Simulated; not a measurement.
# Run report: Cu2As, geometry relaxation (part 2 of 2)

Cu2As (6 atoms in the cell); DFT PBEsol, scalar-relativistic, plane waves, PAW, no spin polarisation; cutoff 420 eV, 10×10×6 k-mesh, Gaussian smearing of 0.1 eV. The structure derives from an entry of the Crystallography Open Database. It belongs to a series of runs on one base structure; here: volume × 0.94, shape and atoms relaxed.

Geometry of the input (Å; fractional positions):
```
3.6630  0.0000  0.0000
0.0000  3.6630  0.0000
0.0000  0.0000  5.7491
Cu 0.0000  0.0000  0.0000
Cu 0.5000  0.5000  0.0000
Cu 0.0000  0.5000  0.2985
Cu 0.5000  0.0000  0.7015
As 0.0000  0.5000  0.7079
As 0.5000  0.0000  0.2921
```

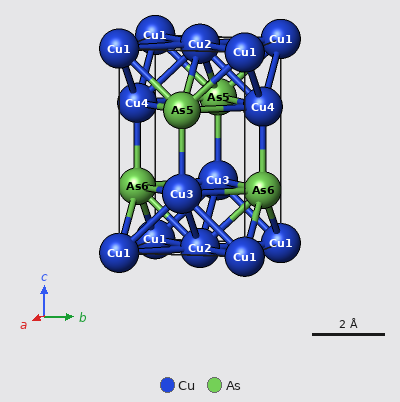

**Figure 1.** The geometry at step 2 of the log (ball-and-stick view of the cell of the calculation, seen slightly off an axis; atoms are numbered from 1 in the order of the input).

Output, continued:
```
relax step   3: F+E_penalty+E_count = -35980.98024288 eV  Δ(F+E_penalty+E_count) = -4.203e-4 eV  max|allowed force component| = 1.289e-3 eV/Å  Δτ_max = 0.0039 Å  P = +9.159 GPa  Ω = 77.139 Å³  fix = [volume]  reactions: volume +9.159 GPa  (6 SCF iters, dr2 threshold 1.64e-7 eV, accepted)
Initial wavefunctions: pseudopotential atomic-orbital guess (no wavefunctions were taken with the density)
iter 1 solved again at ethr=1.02e-8 eV; its pass at ethr=3.10e-3 eV (dr2=1.08e-5 eV) is discarded
SCF iter   1: F=—  HF=-35980.980257 eV  |F-HF|=—  |Δ(HF+E_count)|=         —  Δρ=4.60e-5  dr2=5.61e-8  ethr=1.02e-8  ⟨swp⟩=3.6  Hψ=32493  notcnv=0
preconditioner: auto → Kerker (q_TF=auto, 2.877 Å⁻¹)  [metal: Δε(μ)=0.051 eV  Ē_g=18.691 eV  σ=0.100 eV  W_gap=0.27  n_scr=36 (ndim 8)  ℏωp=36.4 eV  f_vac=0.004  D(μ)=1.34/eV (n_scr^D=6)]
SCF iter   2: F=—  HF=-35980.980255 eV  |F-HF|=—  |Δ(HF+E_count)|=   1.58e-6  Δρ=2.36e-5  dr2=2.48e-8  ethr=5.29e-11  ⟨swp⟩=2.0  Hψ=8301  notcnv=0
SCF iter   3: F=—  HF=-35980.980255 eV  |F-HF|=—  |Δ(HF+E_count)|=   1.43e-7  Δρ=2.28e-6  dr2=4.22e-9  ethr=2.34e-11  ⟨swp⟩=1.0  Hψ=5379  notcnv=0
SCF iter   4: F=—  HF=-35980.980255 eV  |F-HF|=—  |Δ(HF+E_count)|=   1.03e-9  Δρ=1.45e-6  dr2=1.94e-9  ethr=3.98e-12  ⟨swp⟩=2.4  Hψ=8622  notcnv=0
SCF iter   5: F=—  HF=-35980.980255 eV  |F-HF|=—  |Δ(HF+E_count)|=  1.96e-10  Δρ=5.11e-7  dr2=2.87e-10  ethr=1.83e-12  ⟨swp⟩=2.5  Hψ=8187  notcnv=0
SCF iter   6: F=-35980.980255 eV  HF=-35980.980255 eV  |F-HF|=1.46e-11  |Δ(HF+E_count)|=  1.02e-10  Δρ=1.84e-7  dr2=2.14e-11  ethr=1.00e-12  ⟨swp⟩=6.1  Hψ=25896  notcnv=0
SCF 4 converged in 6 iterations: F = -35980.980255 eV  dr2 = 2.14e-11
relax step   4: F+E_penalty+E_count = -35980.98025534 eV  Δ(F+E_penalty+E_count) = -1.246e-5 eV  max|allowed force component| = 1.300e-3 eV/Å  Δτ_max = 0.0000 Å  P = +9.159 GPa  Ω = 77.139 Å³  fix = [volume]  reactions: volume +9.159 GPa  stress off target by 1.33e-2 GPa on what of the cell is left free  SCF on the basis re-selected at this cell (its energy is not comparable with the rows above)  (6 SCF iters)
basis re-selected at this cell: Δ(F+E_penalty+E_count) = -1.246e-5 eV, ΔP = -0.000 GPa vs the last step (what re-selecting the basis moved, of the pressure what is left beyond the Pulay correction that the steps carried, after the strain that the cell walked since its last selection, with what the two solves' SCF thresholds leave and, on support functions, any second-order correction that the steps lacked; it is no measure of the basis error at this ecutwfc). This SCF's stress stands 1.33e-2 GPa from its target on what of the cell is left free (relax.cell.stress_tol is 1.00e-1 GPa) and its largest allowed force component is 1.30e-3 eV/Å (relax.f_tol is 1.00e-2 eV/Å): within both
SCF converged after 6 iterations
Free energy (F): -35980.980255 eV
Harris-Foulkes:  -35980.980255 eV  (|F-HF|=1.46e-11)
Internal energy: -35980.973539 eV  (E = F + TS)
E sigma→0 (E₀):  -35980.976897 eV
Entropy (-TS):   -0.006717 eV (-1.119 meV/atom)
Fermi energy:    16.978540 eV
--- Per-component energies (eV) ---
  E_band       = -1750.118723
  E_kinetic    = 1415.487186
  E_local      = -20213.700902  (includes V_loc(G=0)·N_el)
  E_nonlocal   = 241.456492
  E_hartree    = 9391.539119
  E_xc         = -517.870495
  E_vxc        = -625.984969  (∫ρ·V_xc dr)
  E_paw        = -10099.746277  (= ΣΔE_a)
  E_vpaw       = -1350.455664  (= ΣTr[D̂ρ^β])
  E_aug_tail   = 0.001029  (compensation charges beyond the density's cutoff)
  E_ewald      = -16200.897357
  E_core_change = 2.757666  (= ΣΔE_core)
  E_smearing   = -0.006717  (= −TS)
  E_closure    = 0.000000  (closes the sum)
  Σ components = -35980.980255   (vs F -35980.980255, Δ=0.00e0)
--- Forces (eV/Å), atoms counted from 1 ---
  atom   1  Cu     0.00000000    -0.00000000     0.00000000
  atom   2  Cu     0.00000000     0.00000000    -0.00000000
  atom   3  Cu    -0.00000000    -0.00000000     0.00058254
  atom   4  Cu     0.00000000     0.00000000    -0.00058254
  atom   5  As     0.00000000     0.00000000     0.00130011
  atom   6  As    -0.00000000    -0.00000000    -0.00130011
  max |Σ_I F_I| component: 2.17e-19 eV/Å
--- Stress (GPa, compression-positive) ---
        9.152070      -0.000000       0.000000
       -0.000000       9.152070      -0.000000
        0.000000      -0.000000       9.172000
  P = ⅓ Tr σ = 9.1587 GPa (91.587 kbar)
--- Band table (eV; the first three rows and the last of 84) ---
  k-point 0: bands = ["-96.1167", "-96.1086", "-95.7462", "-95.7462", "-53.6959", "-53.6844", "-53.6454", "-53.6454", "-53.5986", "-53.5986", "-53.3057", "-53.3025", "-53.2725", "-53.2725", "-53.2725", "-53.2725", "-19.0894", "-19.0892", "-19.0872", "-19.0870", "-19.0667", "-19.0667", "-19.0652", "-19.0633", "-19.0624", "-19.0624", "2.7735", "5.0110", "9.2279", "11.5214", "11.7745", "11.7745", "12.1676", "12.3313", "12.5000", "13.0395", "13.0395", "13.2988", "13.3329", "13.6335", "13.6335", "13.7046", "13.7596", "14.1045", "14.1818", "14.2848", "14.2848", "14.3524", "14.3630", "14.3630", "14.6316", "16.2293", "17.9654", "17.9654", "18.1855", "19.8688", "21.3035", "22.4154", "22.4154", "23.0516", "24.2230", "25.9110", "26.2084", "26.9429"]
  k-point 1: bands = ["-96.1167", "-96.1086", "-95.7463", "-95.7462", "-53.6959", "-53.6844", "-53.6454", "-53.6454", "-53.5986", "-53.5986", "-53.3055", "-53.3027", "-53.2727", "-53.2727", "-53.2722", "-53.2722", "-19.0894", "-19.0892", "-19.0873", "-19.0871", "-19.0666", "-19.0666", "-19.0652", "-19.0633", "-19.0624", "-19.0624", "2.8774", "4.7806", "9.4207", "11.4192", "11.7813", "11.7813", "12.1712", "12.3722", "12.6272", "13.0774", "13.0774", "13.2711", "13.3145", "13.5507", "13.5507", "13.6467", "13.8137", "13.9416", "13.9416", "14.1216", "14.1783", "14.3723", "14.6316", "14.8678", "14.8678", "16.1005", "17.7251", "17.7251", "18.3906", "20.0475", "21.3555", "22.6601", "22.6601", "22.7149", "22.7623", "26.4557", "27.1738", "27.1738"]
  k-point 2: bands = ["-96.1167", "-96.1086", "-95.7463", "-95.7461", "-53.6959", "-53.6844", "-53.6454", "-53.6454", "-53.5986", "-53.5986", "-53.3051", "-53.3031", "-53.2729", "-53.2729", "-53.2721", "-53.2721", "-19.0893", "-19.0890", "-19.0875", "-19.0871", "-19.0666", "-19.0666", "-19.0652", "-19.0632", "-19.0625", "-19.0625", "3.1783", "4.2566", "9.8697", "11.0349", "11.7959", "11.7959", "12.1787", "12.4734", "13.0016", "13.1312", "13.1576", "13.1576", "13.3359", "13.4212", "13.4212", "13.5867", "13.6958", "13.6958", "13.8660", "14.1738", "14.2526", "14.4066", "14.6316", "15.5073", "15.5073", "15.8030", "17.1562", "17.1562", "18.8066", "20.2118", "21.3299", "21.5167", "22.2558", "23.2136", "23.2136", "26.9310", "26.9310", "27.4086"]
  k-point 83: bands = ["-96.1126", "-96.1126", "-95.7462", "-95.7462", "-53.6907", "-53.6907", "-53.6513", "-53.6513", "-53.5940", "-53.5940", "-53.3031", "-53.3031", "-53.2735", "-53.2735", "-53.2723", "-53.2723", "-19.0905", "-19.0905", "-19.0817", "-19.0817", "-19.0678", "-19.0678", "-19.0632", "-19.0632", "-19.0617", "-19.0617", "5.4869", "5.4869", "10.2484", "10.2484", "11.2502", "11.2502", "11.6345", "11.6345", "12.4064", "12.4064", "12.7633", "12.7633", "13.1270", "13.1270", "13.4336", "13.4336", "13.7777", "13.7777", "14.0660", "14.0660", "14.2063", "14.2063", "14.3204", "14.3204", "14.4566", "14.4566", "15.2391", "15.2391", "20.2495", "20.2495", "21.5310", "21.5310", "22.2284", "22.2284", "23.3495", "23.3495", "30.7625", "30.7625"]
--- Relaxed structure (3 steps of the walk, 3 accepted, 1 SCFs on fresh bases) ---
  F+E_penalty+E_count = -35980.98025534 eV   max|allowed force component| = 1.300e-3 eV/Å   (the final SCF, on the basis selected at the relaxed cell)
  cell:  # Å, volume = 77.1394 Å³
    - [3.65595741056608, 2.5687181056389954e-33, 1.263643584225635e-33]
    - [2.5687181056389954e-33, 3.65595741056608, 1.2429281156317719e-34]
    - [1.9833155071047718e-33, 1.9508021381358407e-34, 5.771301092092205]
  atoms:
    - { symbol: Cu, position: [6.134102323500578e-35, -1.067991029538047e-35, 1.2572323408699294e-20] }
    - { symbol: Cu, position: [0.49999999999999994, 0.49999999999999994, 1.2572323408699298e-20] }
    - { symbol: Cu, position: [-8.98207840226871e-35, 0.49999999999999994, 0.2989457295289372] }
    - { symbol: Cu, position: [0.49999999999999994, 9.036847173014235e-36, 0.701054270471063] }
    - { symbol: As, position: [5.476877074554081e-35, 0.49999999999999994, 0.706423412035194] }
    - { symbol: As, position: [0.49999999999999994, 9.036847173014259e-36, 0.29357658796480596] }
```

Trajectory as extended XYZ (Å, eV, eV/Å), 4 frames, from step=1 to step=4:
```
6
Lattice="3.6630 0.0000 0.0000 0.0000 3.6630 0.0000 0.0000 0.0000 5.7491" Properties=species:S:1:pos:R:3:forces:R:3 step=1 energy=-35980.97878 pressure_GPa=9.35
Cu    0.0000    0.0000    0.0000    0.0000   0.0000   0.0000
Cu    1.8315    1.8315    0.0000    0.0000   0.0000   0.0000
Cu    0.0000    1.8315    1.7159    0.0000   0.0000   0.0479
Cu    1.8315    0.0000    4.0332    0.0000   0.0000  -0.0479
As    0.0000    1.8315    4.0695    0.0000   0.0000  -0.1002
As    1.8315    0.0000    1.6796    0.0000   0.0000   0.1002
6
Lattice="3.6602 0.0000 0.0000 0.0000 3.6602 0.0000 0.0000 0.0000 5.7578" Properties=species:S:1:pos:R:3:forces:R:3 step=2 energy=-35980.97982 pressure_GPa=9.26
Cu    0.0000    0.0000    0.0000    0.0000   0.0000   0.0000
Cu    1.8301    1.8301    0.0000    0.0000   0.0000   0.0000
Cu    0.0000    1.8301    1.7197    0.0000   0.0000   0.0211
Cu    1.8301    0.0000    4.0380    0.0000   0.0000  -0.0211
As    0.0000    1.8301    4.0713    0.0000   0.0000  -0.0430
As    1.8301    0.0000    1.6865    0.0000   0.0000   0.0430
6
Lattice="3.6560 0.0000 0.0000 0.0000 3.6560 0.0000 0.0000 0.0000 5.7713" Properties=species:S:1:pos:R:3:forces:R:3 step=3 energy=-35980.98024 pressure_GPa=9.16
Cu    0.0000    0.0000    0.0000    0.0000   0.0000   0.0000
Cu    1.8280    1.8280    0.0000    0.0000   0.0000   0.0000
Cu    0.0000    1.8280    1.7253    0.0000   0.0000   0.0005
Cu    1.8280    0.0000    4.0460    0.0000   0.0000  -0.0005
As    0.0000    1.8280    4.0770    0.0000   0.0000   0.0013
As    1.8280    0.0000    1.6943    0.0000   0.0000  -0.0013
6
Lattice="3.6560 0.0000 0.0000 0.0000 3.6560 0.0000 0.0000 0.0000 5.7713" Properties=species:S:1:pos:R:3:forces:R:3 step=4 energy=-35980.98026 pressure_GPa=9.16
Cu    0.0000    0.0000    0.0000    0.0000   0.0000   0.0000
Cu    1.8280    1.8280    0.0000    0.0000   0.0000   0.0000
Cu    0.0000    1.8280    1.7253    0.0000   0.0000   0.0006
Cu    1.8280    0.0000    4.0460    0.0000   0.0000  -0.0006
As    0.0000    1.8280    4.0770    0.0000   0.0000   0.0013
As    1.8280    0.0000    1.6943    0.0000   0.0000  -0.0013
```

Results in brief:

```tsv
quantity	value
outcome	converged
space group (tolerance 0.01 Å)	P4/nmm (129)
electrons treated	106
free energy	−35980.9803 eV
Fermi energy	16.979 eV
gap on the k-point mesh	none (metallic)
pressure	9.16 GPa
final volume	77.14 Å³
largest force (length of the vector) at the end	0.001 eV/Å
final cell	a = 3.656 Å, b = 3.656 Å, c = 5.771 Å, α = 90.00°, β = 90.00°, γ = 90.00°
hardware	1 thread of Arm Neoverse V1, 24 GiB of memory available, shared host
wall time	2 min
peak memory	0.58 GiB
```

The cell is under a pressure of 9.2 GPa at this level, so it is not at its volume of zero pressure.
